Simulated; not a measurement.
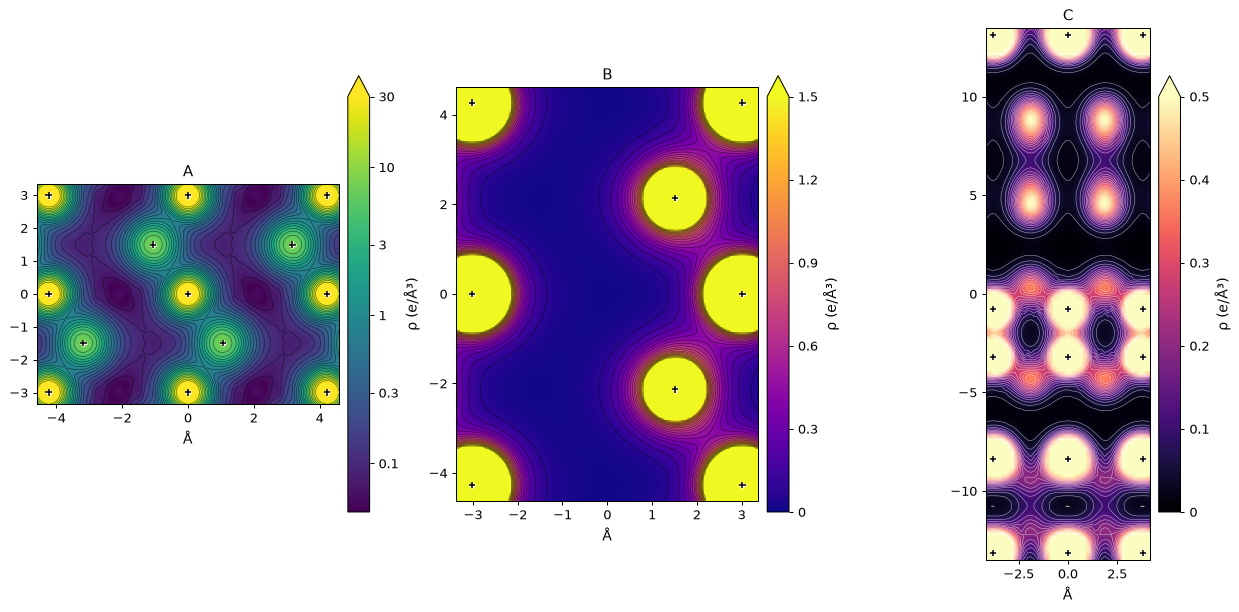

The valence pseudo-density of 3 systems, each on a plane through atoms (crosses mark nuclei in the plane).

The calculation used Kohn-Sham DFT of a periodic cell, PBEsol, built-in PAW.

System 1: Cu$_{2}$O, the (11̄0) plane of the conventional cell. Space group Pn-3m.

System 2: GaSe, the (010) plane of the conventional cell. Space group R3m; a structure from a database of computed crystals, not necessarily the ambient phase.

```yaml
crystal:
  lattice:
    - [3.79918, 0.00000, 0.00000]
    - [-1.89959, 3.29018, 0.00000]
    - [0.00000, 0.00000, 26.28704]
  atoms:
    - { symbol: Se, position: [0.33333, 0.66667, 0.24264] }
    - { symbol: Se, position: [0.00000, 0.00000, 0.57597] }
    - { symbol: Se, position: [0.66667, 0.33333, 0.90931] }
    - { symbol: Se, position: [0.66667, 0.33333, 0.09101] }
    - { symbol: Se, position: [0.33333, 0.66667, 0.42434] }
    - { symbol: Se, position: [0.00000, 0.00000, 0.75767] }
    - { symbol: Ga, position: [0.66667, 0.33333, 0.28687] }
    - { symbol: Ga, position: [0.33333, 0.66667, 0.62021] }
    - { symbol: Ga, position: [0.00000, 0.00000, 0.95354] }
    - { symbol: Ga, position: [0.00000, 0.00000, 0.04681] }
    - { symbol: Ga, position: [0.66667, 0.33333, 0.38015] }
    - { symbol: Ga, position: [0.33333, 0.66667, 0.71348] }
```

System 3: HgSe, the (101) plane of the conventional cell. Space group F-43m; computed pressure about 3 GPa in this cell.

```cif
data_structure
_symmetry_space_group_name_H-M 'P 1'
_symmetry_Int_Tables_number 1
_cell_length_a 6.0372
_cell_length_b 6.0372
_cell_length_c 6.0372
_cell_angle_alpha 90.000
_cell_angle_beta 90.000
_cell_angle_gamma 90.000
_cell_volume 220.04
loop_
_atom_site_label
_atom_site_type_symbol
_atom_site_fract_x
_atom_site_fract_y
_atom_site_fract_z
_atom_site_occupancy
Hg1 Hg 0.50000 0.50000 0.00000 1
Hg2 Hg 0.00000 0.50000 0.50000 1
Hg3 Hg 0.00000 0.00000 0.00000 1
Hg4 Hg 0.50000 0.00000 0.50000 1
Se1 Se 0.75000 0.75000 0.25000 1
Se2 Se 0.25000 0.75000 0.75000 1
Se3 Se 0.25000 0.25000 0.25000 1
Se4 Se 0.75000 0.25000 0.75000 1
```

Which map belongs to which system?

Panel A is system 1, Cu$_{2}$O: the plane holds Cu and O. Cu–O (1.83 Å): the density is about 0.86 e/Å³ at the midpoint. Panel B is system 3, HgSe: the plane holds Hg and Se. Hg–Se (2.61 Å): ρ is about 0.44 e/Å³ halfway. Panel C is system 2, GaSe: the plane holds Se and Ga. Ga–Ga (2.45 Å): ρ at the midpoint is about 0.44 e/Å³.

Run times: 3 timed runs behind this (PBEsol single point; inputs of 2 to 6 atoms) needed 3.6 to 25 s of wall time each, on one thread of Intel Xeon at 2.3 GHz. Launch command: `dft run input.yaml --threads 1 --pin off --max-ram 3584MiB --backend cpu --events-out ev --progress --plain --runs-dir out`. The hosts were shared, so the times are rough. The program was a development build.
